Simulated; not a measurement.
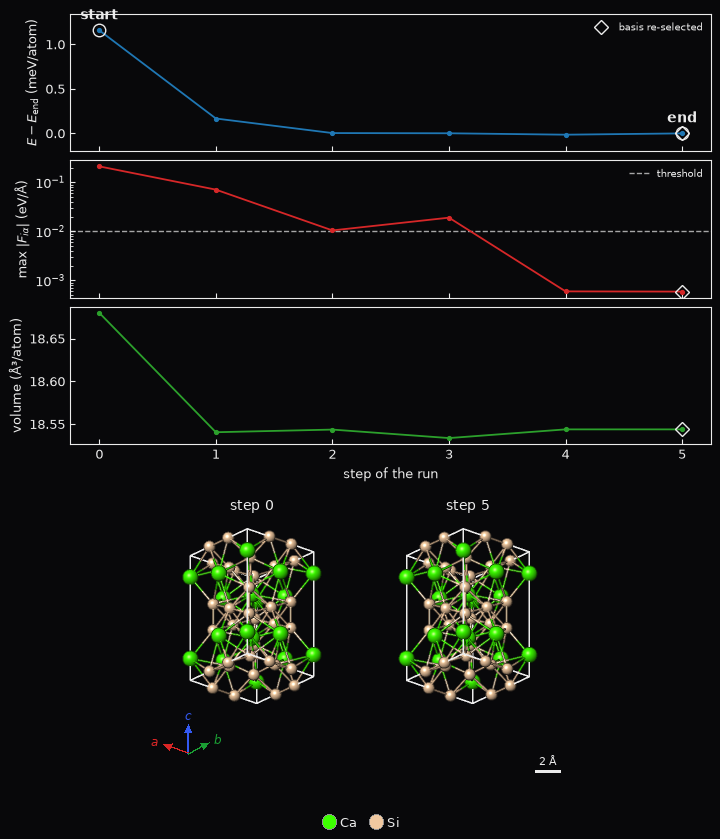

First and last geometry of a relaxation of solid CaSi₃ (built on the database_139 type), with the history of the run. The picture is a ball-and-stick view of the conventional cell (2 times the calculation's cell), seen from a free direction. Lengths and directions refer to the drawn axes.

Case: structure listed in a database for this formula (I4/mmm, No. 139).

These are results of DFT PBE, scalar-relativistic, plane waves, PAW, not measurements.

Input file:
```yaml
crystal:
  lattice:
    - [-3.629885, 3.629885, 5.670927]
    - [3.629885, -3.629885, 5.670927]
    - [3.629885, 3.629885, -5.670927]
  atoms:
    - { symbol: Ca, position: [0.8269, 0.8269, 0.0] }
    - { symbol: Ca, position: [0.1731, 0.1731, 0.0] }
    - { symbol: Ca, position: [0.25, 0.75, 0.5] }
    - { symbol: Ca, position: [0.75, 0.25, 0.5] }
    - { symbol: Si, position: [0.335464, 0.0, 0.335464] }
    - { symbol: Si, position: [0.664536, 0.0, 0.664536] }
    - { symbol: Si, position: [0.0, 0.664536, 0.664536] }
    - { symbol: Si, position: [0.0, 0.335464, 0.335464] }
    - { symbol: Si, position: [0.209948, 0.209948, 0.629101] }
    - { symbol: Si, position: [0.580847, 0.580847, 0.370899] }
    - { symbol: Si, position: [0.209948, 0.580847, 0.0] }
    - { symbol: Si, position: [0.580847, 0.209948, 0.0] }
    - { symbol: Si, position: [0.790052, 0.790052, 0.370899] }
    - { symbol: Si, position: [0.419153, 0.419153, 0.629101] }
    - { symbol: Si, position: [0.790052, 0.419153, 0.0] }
    - { symbol: Si, position: [0.419153, 0.790052, 0.0] }
basis:
  ecutwfc: 420
kpoints:
  mp_grid: { grid: [8, 8, 8] }
hamiltonian:
  xc: pbe
scf:
  occupations: { method: gaussian, width: 0.1 }
output:
  forces: true
  stress: true
  eigenvalues: true
relax:
  adjacent_minimum: "off"
  f_tol: 0.01
  max_steps: 80
  cell: { stress_tol: 0.05 }
```

Run as
```bash
dft run input.yaml --threads 1 --pin off --max-ram 2560MiB --backend cpu --events-out ev --progress --plain --runs-dir out
```

### Read the history and describe the run.

It converged. After 4 accepted moves (5 points after the start) the energy has fallen by 1.2 meV per atom. The largest force component goes from 0.21 to 0.00059 eV/Å. Pressure: −0.07 GPa at the start and 0.00 GPa at the end. At 1 point the geometry stayed and the basis and grid were re-selected for the new cell (energy shift of less than 0.05 meV per atom at most each time). The largest moves relative to the cell, 0.016 Å, are those of 8 atoms (Si9, Si10, Si11, Si12 and others). Si10 goes along [−1 −1 −3]. By element the largest moves are Si 0.016 Å, Ca 0.010 Å. The volume changes by −0.7 %, with a = b 7.260 → 7.229 Å (−0.4 %), c 11.342 → 11.355 Å (+0.1 %). Near-neighbour distances that change, for instance: Si10–Si13 2.373 → 2.405 Å, Ca1–Si13 3.159 → 3.134 Å, Ca3–Si10 3.122 → 3.107 Å, Ca1–Si10 3.322 → 3.312 Å. The space group stays I4/mmm (No. 139). Cost: 3.4 min on 1 thread of Intel(R) Xeon(R) 6975P-C (Granite Rapids) (shared host), peak memory 1 GiB.
